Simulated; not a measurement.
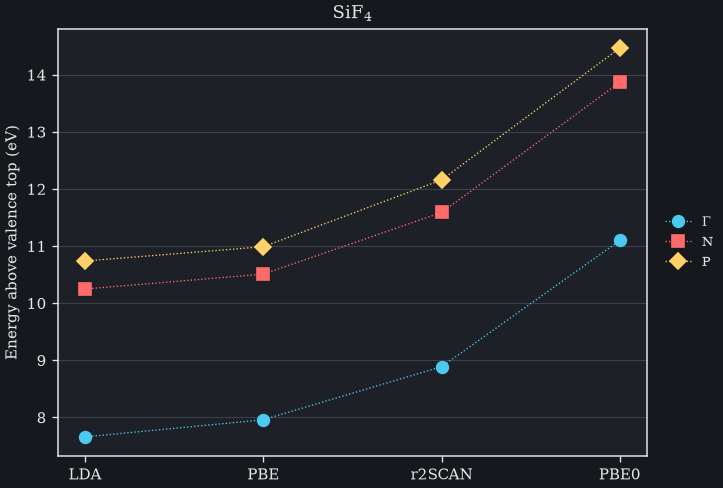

Lowest conduction level at each named k point, counted from the valence-band top at H, by several methods on one cell of SiF4, space group I-43m (No. 217), 5 atoms in the primitive cell, relaxed with r2SCAN+rVV10; cubic a = 5.242 Å. All runs are without spin-orbit coupling and carry no moments. The cell is at 5 GPa in PBE.

| method | program | Γ (eV) | N (eV) | P (eV) |
| --- | --- | --- | --- | --- |
| LDA | unnamed code | 7.66 | 10.25 | 10.74 |
| PBE | unnamed code | 7.96 | 10.51 | 10.99 |
| r2SCAN | unnamed code | 8.89 | 11.59 | 12.16 |
| PBE0 | unnamed code | 11.10 | 13.87 | 14.47 |

What does HSE06 give? It was run as: HSE06, built-in PAW set, 4×4×4 k mesh, 420 eV cutoff, fixed occupations.

HSE06 screens off the long-range part of PBE0's exact exchange, so it lies between PBE and PBE0, here 0.79 eV under PBE0 at Γ. HSE06 gives 10.31 eV at Γ, 13.08 eV at N and 13.68 eV at P, which is +2.35 eV from PBE at Γ.

Does HSE06 shift these levels rigidly from PBE?

The shifts are +2.35 eV at Γ, +2.57 eV at N and +2.69 eV at P, and at points that aren't plotted +2.53 eV (H): over the named points that both runs hold, a spread of 0.34 eV on a mean of 2.54 eV, so one shift describes them only roughly.

How do the methods rank at Γ?

From low to high: LDA 7.66, PBE 7.96, r2SCAN 8.89, HSE06 10.31, PBE0 11.10 eV.

Settings. LDA: built-in PAW set, 8×8×8 k mesh, 420 eV cutoff, fixed occupations. PBE: built-in PAW set, 8×8×8 k mesh, 420 eV cutoff, Fermi-Dirac smearing of 0.02 eV. r2SCAN: built-in PAW set, 8×8×8 k mesh, 500 eV cutoff, fixed occupations. PBE0: built-in PAW set, 4×4×4 k mesh, 420 eV cutoff, fixed occupations.

These are five of the 6 methods that were run on this cell. LDA, r2SCAN, HSE06 and PBE0: the PAW data sets were made with another functional. LDA, GGA and most meta-GGA functionals understate gaps. HSE06 and PBE0: the k mesh is coarse, so the values aren't converged, least of all with exact exchange.

Wall time of the runs with 5 atoms in the input: LDA single point, 2.6 s on 2 threads; PBE band structure, 4 s on 2 threads; r2SCAN single point, 5.3 s on 2 threads; PBE0 single point, 12 s on one NVIDIA H100 GPU, with 2 threads; HSE06 single point, 22 s on one NVIDIA H100 GPU, with 2 threads. They ran on 2 threads of AMD EPYC 7R13 (Zen 3), plus one NVIDIA H100 GPU for 2 of the runs. Each time covers all that its run computed. The hosts were shared with other jobs. The program was a development build.
